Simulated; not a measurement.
System: Ba₃PbO, space group Pm-3m (No. 221).

Starting cell:
```yaml
crystal:
  lattice:
    - [5.45900, 0.00000, 0.00000]
    - [0.00000, 5.45900, 0.00000]
    - [0.00000, 0.00000, 5.45900]
  atoms:
    - { symbol: Ba, position: [0.00000, 0.50000, 0.50000] }
    - { symbol: Ba, position: [0.50000, 0.00000, 0.50000] }
    - { symbol: Ba, position: [0.50000, 0.50000, 0.00000] }
    - { symbol: Pb, position: [0.00000, 0.00000, 0.00000] }
    - { symbol: O, position: [0.50000, 0.50000, 0.50000] }
```

How it was computed, with an electronic-structure code: deformation of a crystal at fixed volume, lengths along the axis scaled against those across it, fractional coordinates fixed, by plane-wave density functional theory with PAW datasets, free energies less that of the undisturbed cell, pressure positive in compression; scalar-relativistic. Level: r2SCAN, no spin polarisation.

wave cutoff 500 eV; k mesh 10×10×10; occupations Gaussian; smearing width 0.15 eV; k shift (0, 0, 0) (mesh steps); start as given; path trigonal; axis direction (0.5774, 0.5774, 0.5774) (Cartesian unit vector).

Describe the result: the energy change and pressure against relative axial ratio. The relative axial ratio takes the values 0.50, 0.60, 0.71, 0.85, 1.00, 1.41, 2.00.

The energy change is 880 meV/atom at relative axial ratio 0.50 and 1920 meV/atom at 2.00; the lowest computed point is at relative axial ratio 1.00 (0 meV/atom). The pressure rises from 0.2 GPa at relative axial ratio 0.50 to 12.4 GPa at 2.00.

```tsv
axial ratio relative to the start	energy change (meV/atom)	pressure (GPa)
0.50	880	0.2
0.60	677	0.3
0.71	374	0.4
0.85	97	0.7
1.00	0	0.7
1.41	475	2.6
2.00	1920	12.4
```

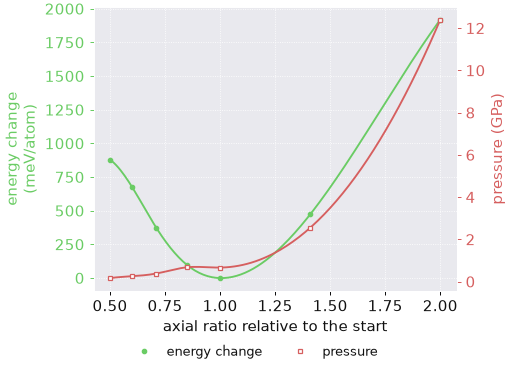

Keep in mind: reference crystal is not relaxed.

Cost: 7 of the runs behind this (r2SCAN single point; inputs of 5 atoms) took 67 to 97 s of wall time each (median 93 s), on one thread of Arm Neoverse V1. Launch command: `dft run input.yaml --threads 1 --pin off --max-ram 2560MiB --backend cpu --events-out ev --progress --plain --runs-dir out`. The hosts were shared with other jobs. The program was a development build.
